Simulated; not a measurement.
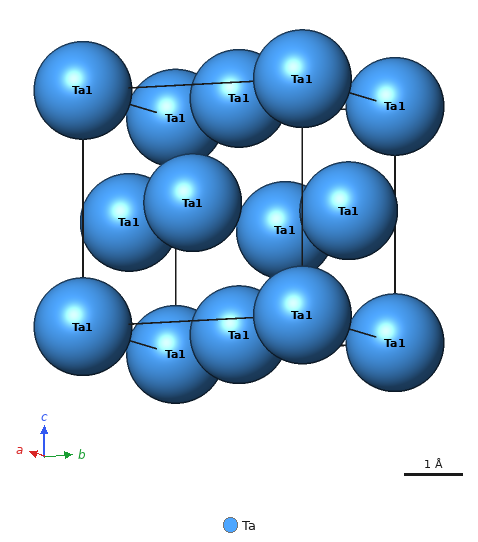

Figure 1. The structure as given in the input (spheres-only view of the cell 4 times as large as that of the calculation, set on its symmetry axes, seen at an oblique angle; atoms are numbered from 1 in the order of the input).

**Two runs on Ta**

System: Ta (Fm-3m, 1 atom in the cell).
Method of run A: DFT PBE, scalar-relativistic, plane waves, PAW, no spin polarisation.

The structure derives from an entry of the Crystallography Open Database. Text and figures count atoms from 1; the logs count them from 0 in places.

Input, run A:
```yaml
crystal:
  lattice:
    - [0.0, 2.0684055066, 2.0684055066]
    - [2.0684055066, 0.0, 2.0684055066]
    - [2.0684055066, 2.0684055066, 0.0]
  atoms:
    - { symbol: Ta, position: [0.0, 0.0, 0.0] }
basis:
  ecutwfc: 420
kpoints:
  mp_grid: { grid: [18, 18, 18] }
hamiltonian:
  xc: pbe
scf:
  occupations: { method: gaussian, width: 0.1 }
output:
  forces: true
  stress: true
  eigenvalues: true
```

Launched with:
```bash
dft run input.yaml --threads 1 --pin off --max-ram 2560MiB --backend cpu --events-out ev --progress --plain --runs-dir out
```

Hardware: 1 thread of Arm Neoverse V1, 24 GiB of memory available, shared host.

Output, shortened to warnings, some set-up lines, iterations and results (run A):
```
Basis set: ecut = 420 eV, 331 PW (Γ), exchange–correlation on 40×40×40 points (8 copies of the dense FFT grid, shifted against one another)
Symmetry: 48 space group operations
k-points: 195 of 5832
Initial density: superposition of atomic densities (neutral atoms: chi_scale 0, normalization atom), corrected by the library's trained network
[...]
SCF iter   1: F=—  HF=-9931.968598 eV  |F-HF|=—  |Δ(HF+E_count)|=         —  Δρ=2.76e-3  dr2=5.04e-4  ethr=1.77e-3  ⟨swp⟩=5.2  Hψ=12024  notcnv=0
SCF iter   2: F=—  HF=-9931.968678 eV  |F-HF|=—  |Δ(HF+E_count)|=   8.04e-5  Δρ=1.45e-3  dr2=1.32e-4  ethr=3.88e-6  ⟨swp⟩=2.4  Hψ=4603  notcnv=0
SCF iter   3: F=—  HF=-9931.968785 eV  |F-HF|=—  |Δ(HF+E_count)|=   1.06e-4  Δρ=1.66e-4  dr2=1.55e-6  ethr=1.02e-6  ⟨swp⟩=2.0  Hψ=2411  notcnv=0
SCF iter   4: F=—  HF=-9931.968783 eV  |F-HF|=—  |Δ(HF+E_count)|=   1.31e-6  Δρ=5.97e-5  dr2=1.65e-7  ethr=1.19e-8  ⟨swp⟩=2.2  Hψ=2863  notcnv=0
SCF iter   5: F=-9931.968783 eV  HF=-9931.968783 eV  |F-HF|=1.57e-8  |Δ(HF+E_count)|=   2.90e-8  Δρ=1.53e-5  dr2=2.02e-8  ethr=1.27e-9  ⟨swp⟩=2.0  Hψ=2849  notcnv=0
SCF iter   6: F=-9931.968783 eV  HF=-9931.968783 eV  |F-HF|=5.88e-10  |Δ(HF+E_count)|=   9.79e-9  Δρ=4.52e-6  dr2=1.22e-9  ethr=1.55e-10  ⟨swp⟩=2.8  Hψ=7892  notcnv=0
SCF 1 converged in 6 iterations: F = -9931.968783 eV  dr2 = 1.22e-9
SCF converged after 6 iterations
Free energy (F): -9931.968783 eV
Harris-Foulkes:  -9931.968783 eV  (|F-HF|=5.88e-10)
Internal energy: -9931.962060 eV  (E = F + TS)
E sigma→0 (E₀):  -9931.965422 eV
Entropy (-TS):   -0.006723 eV (-6.723 meV/atom)
Fermi energy:    19.418166 eV
--- Per-component energies (eV) ---
  E_band       = -98.048871
  E_kinetic    = 367.168975
  E_local      = -537.229487  (includes V_loc(G=0)·N_el)
  E_nonlocal   = 14.872405
  E_hartree    = 187.373880
  E_xc         = -218.870839
  E_vxc        = -204.581232  (∫ρ·V_xc dr)
  E_paw        = -8396.720780  (= ΣΔE_a)
  E_vpaw       = -113.027231  (= ΣTr[D̂ρ^β])
  E_aug_tail   = 0.000151  (compensation charges beyond the density's cutoff)
  E_ewald      = -1348.556365
  E_smearing   = -0.006723  (= −TS)
  E_closure    = 0.000000  (closes the sum)
  Σ components = -9931.968783   (vs F -9931.968783, Δ=0.00e0)
--- Forces (eV/Å), atoms counted from 1 ---
  atom   1  Ta     0.00000000     0.00000000    -0.00000000
  max |Σ_I F_I| component: 1.23e-31 eV/Å
--- Stress (GPa, compression-positive) ---
       13.114228       0.000000       0.000000
       -0.000000      13.114228       0.000000
        0.000000       0.000000      13.114228
  P = ⅓ Tr σ = 13.1142 GPa (131.142 kbar)
```

For run B the input was changed thus:
```diff
-  mp_grid: { grid: [18, 18, 18] }
+  mp_grid: { grid: [18, 18, 18], shift: [0.5, 0.5, 0.5] }
+  hubbard: { sites: [{ species: Ta, l: d, u_eff: 2.0 }], double_counting: fll }
```

What does this change do to the results?

The total energies belong to different models, so their difference says nothing on which is more stable or more accurate. The pressure goes from 13.11 to 15.16 GPa. The number of SCF iterations is the same. The irreducible k-points go from 195 to 570. On the same kind of shared host run B took about 6.1 times as long.

Output, shortened to warnings, some set-up lines, iterations and results (run B):
```
Warning: crystal.symmetry: narrowed to the stabiliser of the k-point mesh — unitary ops 48 → 12; excluded 36 operations that carry a point of the 18×18×18 mesh (shift [0.5, 0.5, 0.5]) off the mesh (the run samples exactly the mesh kpoints.mp_grid names, as under crystal.symmetry.detect: false, and its converged state has the mesh's symmetry, not the crystal's; ε∞, the Born charges and the force …
Basis set: ecut = 420 eV, 331 PW (Γ), exchange–correlation on 40×40×40 points (8 copies of the dense FFT grid, shifted against one another)
Symmetry: 12 space group operations
k-points: 570 of 5832
Initial density: superposition of atomic densities (chi_scale 0.1, normalization cell)
[...]
SCF iter   1: F=—  HF=-9929.537856 eV  |F-HF|=—  |Δ(HF+E_count)|=         —  Δρ=4.89e-2  dr2=3.72e-1  ethr=2.85e-3  ⟨swp⟩=1.0  Hψ=43738  notcnv=0
SCF iter   2: F=—  HF=-9929.530367 eV  |F-HF|=—  |Δ(HF+E_count)|=   7.49e-3  Δρ=1.94e-2  dr2=3.46e-2  ethr=2.85e-3  ⟨swp⟩=3.2  Hψ=11697  notcnv=0
SCF iter   3: F=—  HF=-9929.570517 eV  |F-HF|=—  |Δ(HF+E_count)|=   4.01e-2  Δρ=3.33e-3  dr2=7.70e-4  ethr=2.66e-4  ⟨swp⟩=1.8  Hψ=8949  notcnv=0
SCF iter   4: F=—  HF=-9929.572724 eV  |F-HF|=—  |Δ(HF+E_count)|=   2.21e-3  Δρ=3.28e-4  dr2=5.29e-6  ethr=5.92e-6  ⟨swp⟩=1.5  Hψ=8352  notcnv=0
SCF iter   5: F=—  HF=-9929.572728 eV  |F-HF|=—  |Δ(HF+E_count)|=   3.79e-6  Δρ=1.27e-5  dr2=1.68e-8  ethr=7.69e-10  ⟨swp⟩=4.9  Hψ=33864  notcnv=0
SCF iter   6: F=-9929.572728 eV  HF=-9929.572728 eV  |F-HF|=2.73e-11  |Δ(HF+E_count)|=   1.25e-8  Δρ=1.77e-6  dr2=4.60e-10  ethr=1.29e-10  ⟨swp⟩=2.0  Hψ=20853  notcnv=0
SCF 1 converged in 6 iterations: F = -9929.572728 eV  dr2 = 4.60e-10
SCF converged after 6 iterations
Free energy (F): -9929.572728 eV
Harris-Foulkes:  -9929.572728 eV  (|F-HF|=2.73e-11)
Internal energy: -9929.567285 eV  (E = F + TS)
E sigma→0 (E₀):  -9929.570006 eV
Entropy (-TS):   -0.005443 eV (-5.443 meV/atom)
Fermi energy:    19.540052 eV
--- Per-component energies (eV) ---
  E_band       = -97.612176
  E_kinetic    = 367.095364
  E_local      = -536.777992  (includes V_loc(G=0)·N_el)
  E_nonlocal   = 14.740115
  E_hartree    = 187.106785
  E_xc         = -218.891310
  E_vxc        = -204.602556  (∫ρ·V_xc dr)
  E_hubbard    = 2.392237  (on-site DFT+U / exact-exchange correction)
  E_vhub       = 0.683318  (the Hubbard potential's part of the band-sum identity)
  E_paw        = -8396.676271  (= ΣΔE_a)
  E_vpaw       = -112.964616  (= ΣTr[D̂ρ^β])
  E_aug_tail   = 0.000151  (compensation charges beyond the density's cutoff)
  E_ewald      = -1348.556365
  E_smearing   = -0.005443  (= −TS)
  E_closure    = 0.000000  (closes the sum)
  Σ components = -9929.572728   (vs F -9929.572728, Δ=0.00e0)
--- Forces (eV/Å), atoms counted from 1 ---
  atom   1  Ta     0.00000000    -0.00000000     0.00000000
  max |Σ_I F_I| component: 4.11e-32 eV/Å
--- Stress (GPa, compression-positive) ---
       15.163812       0.076605       0.076605
        0.076605      15.163812       0.076605
        0.076605       0.076605      15.163812
  P = ⅓ Tr σ = 15.1638 GPa (151.638 kbar)
Occupation matrices written to [file]
```

The two runs side by side:

```tsv
quantity	run A	run B
outcome	converged	converged
free energy per atom (eV)	−9931.9688	−9929.5727
energy per atom, smearing taken to zero (eV)	−9931.9654	−9929.5700
gap on the mesh (eV)	0.00	0.00
pressure (GPa)	13.11	15.16
largest force (eV/Å)	0.000	0.000
SCF iterations	6	6
irreducible k-points	195	570
plane waves at Γ	331	331
wall time (shared host)	2 s	12 s
```

For both runs: Spin–orbit coupling is left out, which matters for Ta. For run A: The cell is under a pressure of 13.1 GPa at this level, so it is not at its volume of zero pressure. For run B: Warnings: the k-point mesh lowers the symmetry that the run can use. The cell is under a pressure of 15.2 GPa at this level, so it is not at its volume of zero pressure.
